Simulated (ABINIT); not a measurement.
Geometry relaxation of Al2O3 (part 1 of 3)

Al2O3 (5 atoms in the cell), computed with Kohn-Sham DFT of a periodic cell, LDA, JTH PAW LDA v2.0, no spin polarisation (ABINIT 10.8.3).

The structure derives from a Materials Project entry.

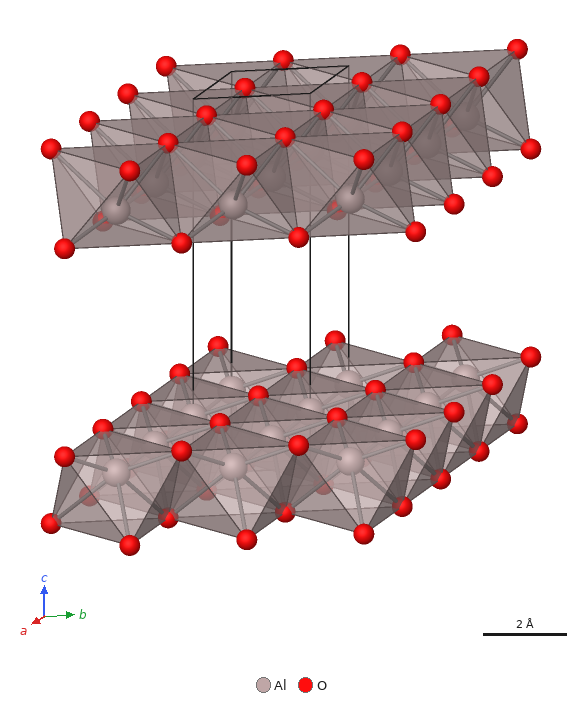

Figure 1. The structure as given in the input (polyhedral view of the cell of the calculation, repeated 3 × 2 × 1, seen slightly off an axis; polyhedra are completed across the faces of the cell). An atom can appear more than once, as a periodic image.

Results in brief

```json
{"quantity": "outcome", "value": "converged"}
{"quantity": "space group (tolerance 0.01 Å)", "value": "P-6m2 (187)"}
{"quantity": "electrons treated", "value": "24"}
{"quantity": "free energy", "value": "−1442.3453 eV"}
{"quantity": "Fermi energy", "value": "4.882 eV"}
{"quantity": "gap on the k-point mesh", "value": "5.15 eV"}
{"quantity": "pressure", "value": "0.00 GPa"}
{"quantity": "final volume", "value": "64.21 Å³"}
{"quantity": "largest force (length of the vector) at the end", "value": "0.004 eV/Å"}
{"quantity": "final cell", "value": "a = 2.839 Å, b = 2.839 Å, c = 9.202 Å, α = 90.00°, β = 90.00°, γ = 120.00°"}
{"quantity": "hardware", "value": "1 thread of Arm Neoverse V2, 24 GiB of memory available, shared host"}
{"quantity": "wall time", "value": "5.1 min"}
{"quantity": "peak memory", "value": "0.14 GiB"}
```

Input
```
# Pseudopotentials
pp_dirpath "./"
pseudos "Al.LDA_PW-JTH.xml, O.LDA_PW-JTH.xml"

# Structure
acell 3*1.0 Angstrom
rprim
     2.8843249483     0.0000000000     0.0000000000
    -1.4421624742     2.4978986780     0.0000000000
     0.0000000000     0.0000000000     9.3367544600
ntypat 2
znucl 13 8
natom 5
typat 1 1 2 2 2
xred
     0.0000000000     0.0000000000     0.8500076700
     0.0000000000     0.0000000000     0.1499923300
     0.3333333333     0.6666666667     0.7776830800
     0.6666666667     0.3333333333     0.0000000000
     0.3333333333     0.6666666667     0.2223169200
chkprim 0
chksymtnons 0
tolsym 1.0e-6

# Plane-wave basis
ecut 23.0
pawecutdg 45.0
pawovlp -1

# k points
kptopt 1
ngkpt 11 11 3
nshiftk 1
shiftk 0.0 0.0 0.0

# Exchange and correlation
ixc 7

# Bands and occupations
nband 16
occopt 3
tsmear 0.05 eV

# SCF cycle
nstep 100
tolvrs 1.0e-9

# Output
iomode 3
prtwf 0
prtden 0
prteig 0
prtebands 0

# Relaxation
ionmov 2
ntime 60
tolmxf 0.0005
optcell 2
dilatmx 1.08
ecutsm 0.5
```

Run as:
```bash
abinit run.abi > log 2>&1
```

What the program printed
```
.Version 10.8.3 of ABINIT
 Symmetries : space group P-6 m 2 (#187); Bravais hP (primitive hexag.)
================================================================================
 Values of the parameters that define the memory need of the present run
     intxc =       0    ionmov =       2      iscf =      17    lmnmax =       8
     lnmax =       4     mgfft =      90  mpssoang =       2    mqgrid =    5755
     natom =       5  nloc_mem =       2    nspden =       1   nspinor =       1
    nsppol =       1      nsym =      12    n1xccc =       1    ntypat =       2
    occopt =       3   xclevel =       1
       mpw =        3037          nfft =       65610          nkpt =          32
 PAW method is used; the additional fine FFT grid is defined by:
   mgfftf=       120    nfftf =    155520
================================================================================
================================================================================

--------------------------------------------------------------------------------
------------- Echo of variables that govern the present computation ------------
--------------------------------------------------------------------------------
 -outvars: echo values of preprocessed input variables --------
            acell      1.8897261259E+00  1.8897261259E+00  1.8897261259E+00 Bohr
              amu      2.69815390E+01  1.59994000E+01
          chkprim           0
      chksymtnons           0
          dilatmx      1.08000000E+00
             ecut      2.30000000E+01 Hartree
           ecutsm      5.00000000E-01 Hartree
           ionmov           2
              ixc           7
         kptrlatt       11    0    0      0   11    0      0    0    3
          kptrlen      5.29317265E+01
            natom           5
            nband          16
            ngfft          27      27      90
          ngfftdg          36      36     120
             nkpt          32
            nstep         100
             nsym          12
            ntime          60
           ntypat           2
           occopt           3
          optcell           2
        pawecutdg      4.50000000E+01 Hartree
          pawovlp     -1.0000000000E+00
           prtden           0
        prtebands           0
           prteig           0
            prtwf           0
            rprim      2.8843249483E+00  0.0000000000E+00  0.0000000000E+00
                      -1.4421624742E+00  2.4978986780E+00  0.0000000000E+00
                       0.0000000000E+00  0.0000000000E+00  9.3367544600E+00
          spgroup         187
           tolmxf      5.00000000E-04
           tolsym      1.00000000E-06
           tolvrs      1.00000000E-09
           tsmear      1.83746611E-03 Hartree
            typat      1  1  2  2  2
           useylm           1
           xangst      0.0000000000E+00  0.0000000000E+00  7.9363129039E+00
                       0.0000000000E+00  0.0000000000E+00  1.4004415561E+00
                      -3.3333739691E-11  1.6652657853E+00  7.2610359657E+00
                       1.4421624741E+00  8.3263289267E-01  0.0000000000E+00
                      -3.3333739691E-11  1.6652657853E+00  2.0757184943E+00
            xcart      0.0000000000E+00  0.0000000000E+00  1.4997457838E+01
                       0.0000000000E+00  0.0000000000E+00  2.6464509964E+00
                      -6.2991638768E-11  3.1468962611E+00  1.3721369365E+01
                       2.7252921052E+00  1.5734481306E+00  0.0000000000E+00
                      -6.2991638768E-11  3.1468962611E+00  3.9225394688E+00
             xred      0.0000000000E+00  0.0000000000E+00  8.5000767000E-01
                       0.0000000000E+00  0.0000000000E+00  1.4999233000E-01
                       3.3333333333E-01  6.6666666667E-01  7.7768308000E-01
                       6.6666666667E-01  3.3333333333E-01  0.0000000000E+00
                       3.3333333333E-01  6.6666666667E-01  2.2231692000E-01
            znucl       13.00000    8.00000

================================================================================

 chkinp: Checking input parameters for consistency.

================================================================================
== DATASET  1 ==================================================================

--- !DatasetInfo
iteration_state: {dtset: 1, }
dimensions: {natom: 5, nkpt: 32, mband: 16, nsppol: 1, nspinor: 1, nspden: 1, mpw: 3037, }
cutoff_energies: {ecut:  23.0, pawecutdg:  45.0, }
electrons: {nelect:   2.40000000E+01, charge:   0.00000000E+00, occopt:   3.00000000E+00, tsmear:   1.83746611E-03, }
meta: {optdriver: 0, ionmov: 2, optcell: 2, iscf: 17, paral_kgb: 0, }
...

 Exchange-correlation functional for the present dataset will be:
  LDA: Perdew-Wang 92 LSD fit to Ceperley-Alder data - ixc=7
  J.P.Perdew and Y.Wang, PRB 45, 13244 (1992)

 Real(R)+Recip(G) space primitive vectors, cartesian coordinates (Bohr,Bohr^-1):
 R(1)=  5.4505842  0.0000000  0.0000000  G(1)=  0.1834666  0.1059245  0.0000000
 R(2)= -2.7252921  4.7203444  0.0000000  G(2)=  0.0000000  0.2118489  0.0000000
 R(3)=  0.0000000  0.0000000 17.6439088  G(3)=  0.0000000  0.0000000  0.0566768
 Unit cell volume ucvol=  4.5395368E+02 bohr^3
 Angles (23,13,12)=  9.00000000E+01  9.00000000E+01  1.20000000E+02 degrees

 Coarse grid specifications (used for wave-functions):

 getcut: wavevector=  0.0000  0.0000  0.0000  ngfft=  27  27  90
         ecut(hartree)=     26.827   => boxcut(ratio)=   2.04788

 Fine grid specifications (used for densities):

 getcut: wavevector=  0.0000  0.0000  0.0000  ngfft=  36  36 120
         ecut(hartree)=     52.488   => boxcut(ratio)=   2.02518

--- Pseudopotential description ------------------------------------------------
- pspini: atom type   1  psp file is ./Al.LDA_PW-JTH.xml
 Pseudopotential format is: paw10
 basis_size (lnmax)=  4 (lmn_size=  8), orbitals=   0   0   1   1
 Spheres core radius: rc_sph= 1.90363307
 Shapefunction is SIN type: shapef(r)=[sin(pi*r/rshp)/(pi*r/rshp)]**2
 Radius for shape functions =  1.60786206
 Compensation charge density is not taken into account in XC energy/potential

- pspini: atom type   2  psp file is ./O.LDA_PW-JTH.xml
 Pseudopotential format is: paw10
 basis_size (lnmax)=  4 (lmn_size=  8), orbitals=   0   0   1   1
 Spheres core radius: rc_sph= 1.41465230
 Shapefunction is SIN type: shapef(r)=[sin(pi*r/rshp)/(pi*r/rshp)]**2
 Radius for shape functions =  1.20231231
 Compensation charge density is not taken into account in XC energy/potential

   1.06561520E+02                                ecore*ucvol(ha*bohr**3)
--------------------------------------------------------------------------------

================================================================================

=== [ionmov= 2] Broyden-Fletcher-Goldfarb-Shanno method (forces)
================================================================================

--- Iteration: ( 1/60) Internal Cycle: (1/1)
--------------------------------------------------------------------------------

---SELF-CONSISTENT-FIELD CONVERGENCE--------------------------------------------

--- !BeginCycle
iteration_state: {dtset: 1, itime: 1, icycle: 1, }
solver: {iscf: 17, nstep: 100, nline: 4, wfoptalg: 10, }
tolerances: {tolvrs: 1.00E-09, }
...

     iter   Etot(hartree)      deltaE(h)  residm     nres2
 ETOT  1  -53.133905223053    -5.313E+01 4.993E-02 6.788E+01
 ETOT  2  -53.033590172798     1.003E-01 1.131E-02 2.816E+01
 ETOT  3  -53.004736155348     2.885E-02 1.662E-03 1.785E+00
 ETOT  4  -53.002714938306     2.021E-03 8.165E-04 4.191E-02
 ETOT  5  -53.002631411432     8.353E-05 2.117E-04 2.029E-02
 ETOT  6  -53.002521161287     1.103E-04 1.146E-04 8.558E-03
 ETOT  7  -53.002468179203     5.298E-05 4.307E-05 5.564E-03
 ETOT  8  -53.002428582010     3.960E-05 3.119E-05 2.200E-03
 ETOT  9  -53.002438119973    -9.538E-06 1.382E-05 2.534E-04
 ETOT 10  -53.002443016446    -4.896E-06 8.814E-06 3.005E-04
 ETOT 11  -53.002445363265    -2.347E-06 5.544E-06 3.120E-05
 ETOT 12  -53.002446545833    -1.183E-06 5.217E-06 1.936E-05
 ETOT 13  -53.002446556118    -1.028E-08 3.267E-06 2.796E-06
 ETOT 14  -53.002446549689     6.429E-09 3.571E-06 5.665E-07
 ETOT 15  -53.002446547893     1.796E-09 2.473E-06 2.500E-07
 ETOT 16  -53.002446546926     9.673E-10 2.832E-06 1.523E-08
 ETOT 17  -53.002446546935    -8.967E-12 1.964E-06 5.334E-09
 ETOT 18  -53.002446546950    -1.540E-11 2.264E-06 1.575E-09
 ETOT 19  -53.002446546955    -4.320E-12 1.562E-06 2.058E-10

 At SCF step   19       nres2   =  2.06E-10 < tolvrs=  1.00E-09 =>converged.

 Cartesian components of stress tensor (hartree/bohr^3)
  sigma(1 1)=  2.70852673E-04  sigma(3 2)=  0.00000000E+00
  sigma(2 2)=  2.70852673E-04  sigma(3 1)=  0.00000000E+00
  sigma(3 3)=  1.78640946E-04  sigma(2 1)=  1.57724642E-14

--- !ResultsGS
iteration_state: {dtset: 1, itime: 1, icycle: 1, }
comment   : Summary of ground state results
lattice_vectors:
- [  5.4505842,   0.0000000,   0.0000000, ]
- [ -2.7252921,   4.7203444,   0.0000000, ]
- [  0.0000000,   0.0000000,  17.6439088, ]
lattice_lengths: [   5.45058,    5.45058,   17.64391, ]
lattice_angles: [ 90.000,  90.000, 120.000, ] # degrees, (23, 13, 12)
lattice_volume:   4.5395368E+02
convergence: {deltae: -4.320E-12, res2:  2.058E-10, residm:  1.562E-06, diffor: null, }
etotal    :  -5.30024465E+01
entropy   :   0.00000000E+00
fermie    :   1.60828014E-01
cartesian_stress_tensor: # hartree/bohr^3
- [  2.70852673E-04,   1.57724642E-14,   0.00000000E+00, ]
- [  1.57724642E-14,   2.70852673E-04,   0.00000000E+00, ]
- [  0.00000000E+00,   0.00000000E+00,   1.78640946E-04, ]
pressure_GPa:  -7.0644E+00
xred      :
- [  0.0000E+00,   0.0000E+00,   8.5001E-01, Al]
- [  0.0000E+00,   0.0000E+00,   1.4999E-01, Al]
- [  3.3333E-01,   6.6667E-01,   7.7768E-01,  O]
- [  6.6667E-01,   3.3333E-01,   0.0000E+00,  O]
- [  3.3333E-01,   6.6667E-01,   2.2232E-01,  O]
cartesian_forces: # hartree/bohr
- [  7.90416622E-29,  -6.84520874E-28,  -1.12729688E-03, ]
- [  7.90416622E-29,  -5.70434062E-28,   1.12729688E-03, ]
- [ -1.18562493E-28,   1.36904175E-27,   1.09096987E-02, ]
- [  7.90416622E-29,  -5.70434062E-28,  -0.00000000E+00, ]
- [ -1.18562493E-28,   4.56347249E-28,  -1.09096987E-02, ]
force_length_stats: {min:   5.75884192E-28, max:   1.09096987E-02, mean:   4.81479822E-03, }
...

 Integrated electronic density in atomic spheres:
 ------------------------------------------------
 Atom  Sphere_radius  Integrated_density
    1        1.90363          0.89953133
    2        1.90363          0.89953133
    3        1.41465          4.65509126
    4        1.41465          4.53854843
    5        1.41465          4.65509126

---OUTPUT-----------------------------------------------------------------------

 Cartesian coordinates (xcart) [bohr]
  0.00000000000000E+00  0.00000000000000E+00  1.49974578378916E+01
  0.00000000000000E+00  0.00000000000000E+00  2.64645099635644E+00
 -6.29916387677770E-11  3.14689626112474E+00  1.37213693654572E+01
  2.72529210517357E+00  1.57344813056237E+00  0.00000000000000E+00
 -6.29916387677770E-11  3.14689626112474E+00  3.92253946879081E+00
 Reduced coordinates (xred)
  0.00000000000000E+00  0.00000000000000E+00  8.50007670000000E-01
  0.00000000000000E+00  0.00000000000000E+00  1.49992330000000E-01
  3.33333333333333E-01  6.66666666666667E-01  7.77683080000000E-01
  6.66666666666667E-01  3.33333333333333E-01  0.00000000000000E+00
  3.33333333333333E-01  6.66666666666667E-01  2.22316920000000E-01
 Cartesian forces (fcart) [Ha/bohr]; max,rms= 1.09097E-02 4.00487E-03 (free atoms)
  7.90416621546491E-29 -6.84520873830338E-28 -1.12729687527282E-03
  7.90416621546491E-29 -5.70434061525018E-28  1.12729687527282E-03
 -1.18562493231974E-28  1.36904174766147E-27  1.09096986726763E-02
  7.90416621546491E-29 -5.70434061525018E-28 -0.00000000000000E+00
 -1.18562493231974E-28  4.56347249218907E-28 -1.09096986726763E-02
 Gradient of E wrt nuclear positions in reduced coordinates (gred)
 -4.30823235704702E-28  3.44658588563762E-27  1.98899232964463E-02
 -4.30823235704702E-28  2.90805684100674E-27 -1.98899232964463E-02
  6.46234853557053E-28 -6.78546596234905E-27 -1.92489728789818E-01
 -4.30823235704702E-28  2.90805684100674E-27 -0.00000000000000E+00
  6.46234853557053E-28 -2.47723360530204E-27  1.92489728789818E-01
 Scale of Primitive Cell (acell) [bohr]
  1.88972612590778E+00  1.88972612590778E+00  1.88972612590778E+00
 Real space primitive translations (rprimd) [bohr]
  5.45058421041012E+00  0.00000000000000E+00  0.00000000000000E+00
 -2.72529210529955E+00  4.72034439168711E+00  0.00000000000000E+00
  0.00000000000000E+00  0.00000000000000E+00  1.76439088342480E+01
 Unitary Cell Volume (ucvol) [Bohr^3]=  4.53953683471363E+02
 Angles (23,13,12)= [degrees]
  9.00000000000000E+01  9.00000000000000E+01  1.20000000000831E+02
 Lengths [Bohr]
  5.45058421041012E+00  5.45058421046221E+00  1.76439088342480E+01
 Stress tensor in cartesian coordinates (strten) [Ha/bohr^3]
  2.70852673199058E-04  1.57724642172340E-14  0.00000000000000E+00
  1.57724642172340E-14  2.70852673197189E-04  0.00000000000000E+00
  0.00000000000000E+00  0.00000000000000E+00  1.78640946185583E-04
 Total energy (etotal) [Ha]= -5.30024465469546E+01

--- Iteration: ( 2/60) Internal Cycle: (1/1)
--------------------------------------------------------------------------------

---SELF-CONSISTENT-FIELD CONVERGENCE--------------------------------------------

--- !BeginCycle
iteration_state: {dtset: 1, itime: 2, icycle: 1, }
solver: {iscf: 17, nstep: 100, nline: 4, wfoptalg: 10, }
tolerances: {tolvrs: 1.00E-09, }
...
```
